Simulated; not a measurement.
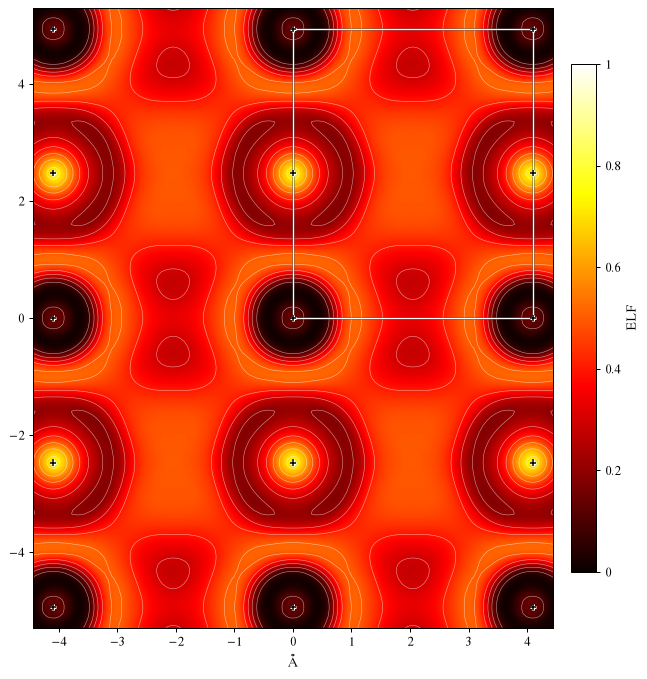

The ELF on a plane through atoms (crosses mark nuclei in the plane).

The calculation used DFT, PBEsol, PAW with the program's default frozen-core files, scalar-relativistic.

Candidates:
A. BaTiO$_{3}$, a = 3.98 Å, b = 4.00 Å, c = 4.04 Å, α = 89.82°, β = 89.19°, γ = 90.00°. Space group P1; changed on purpose from its base cell (equal xy, yz and zx shear strains of +1 %, PAW files); computed pressure about −4 GPa in this cell; computed without spin polarisation.
B. BN, a = 2.56 Å, b = 2.56 Å, c = 3.58 Å, α = 90.00°, β = 90.00°, γ = 90.00°. Space group I-4m2; changed on purpose from its base cell (zz strain of -1 %, PAW files).
C. AlNi, a = 4.09 Å, b = 4.09 Å, c = 4.94 Å, α = 90.00°, β = 90.00°, γ = 120.00°. Space group R-3m; changed on purpose from its base cell (equal xy, yz and zx shear strains of -1 %, PAW files); computed pressure about −3 GPa in this cell; the program warned that a starting moment wasn't kept; spin-polarised, but the moments vanished.

### Which system is this?

Candidate C: AlNi on the (010) plane of the conventional cell, which holds Al and Ni. Al–Ni (2.47 Å): the ELF is about 0.40 at the midpoint.

Cost: 3 timed runs behind this (inputs of 2 to 5 atoms) took 2 to 14 s of wall time each, on 1 to 2 threads of Intel Xeon 6975P-C (Granite Rapids). Launch command of the longest: `dft run input.yaml --threads 2 --pin off --max-ram 8192MiB --backend cpu --events-out ev --progress --plain --runs-dir out`. The hosts were shared, so the times are rough. The program was a development build.
